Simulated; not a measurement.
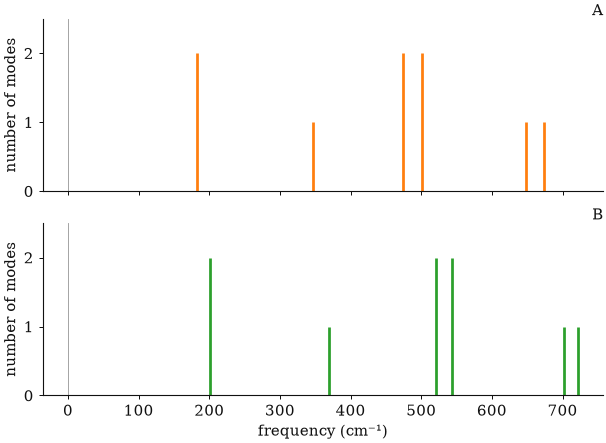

The figure compares two calculations of the zone-centre optical phonon frequencies (the three acoustic modes are left out). The first is for NbN, space group P6_3/mmc (No. 194).

The given structure:
```xyz
4
Lattice="2.9039 0.0000 0.0000 -1.4519 2.5148 0.0000 0.0000 0.0000 5.4020" Properties=species:S:1:pos:R:3 pbc="T T T"
Nb    0.0000    1.6765    1.3505
Nb    1.4519    0.8383    4.0515
N     0.0000    0.0000    0.0000
N     0.0000    0.0000    2.7010
```

Computed with an electronic-structure code: harmonic phonon frequencies at the zone centre with atoms at rest in the given cell, without the long-range term of polar modes, the three translations left out, imaginary frequencies are negative; plane waves with PAW datasets, Γ-centred k mesh. Level: PBEsol, no spin polarisation.

- wave cutoff: 420 eV
- k mesh: 18×18×8
- occupations: Fermi–Dirac
- smearing width: 0.15 eV
- pressure: 22 GPa
- phonon method: linear response

In the second, the cell is expanded by 4.4 % in volume, to 10.29 Å³/atom, with shape and atoms relaxed (pressure 5 GPa against 22).

Q: Which of A and B is the second calculation, and what did the change do?

A: A. The highest mode falls from 721.4 to 674.2 cm⁻¹ (−6.5 %) and the lowest optical mode falls from 201.2 to 183.0 cm⁻¹ (−9.0 %). The shift of the highest mode amounts to a Grüneisen parameter of 1.58.

For both, limits of the calculation: metal sensitive to the k mesh.

Of two timed runs behind this (PBEsol phonon), the shorter needed 1.7 min of wall time and the longer 1.8 min, on one thread of AMD EPYC 9R45 (Zen 5). Launch command: `dft run input.yaml --threads 1 --pin off --max-ram 3072MiB --backend cpu --events-out ev --progress --plain --runs-dir out`. The hosts were shared, and the program was a development build.
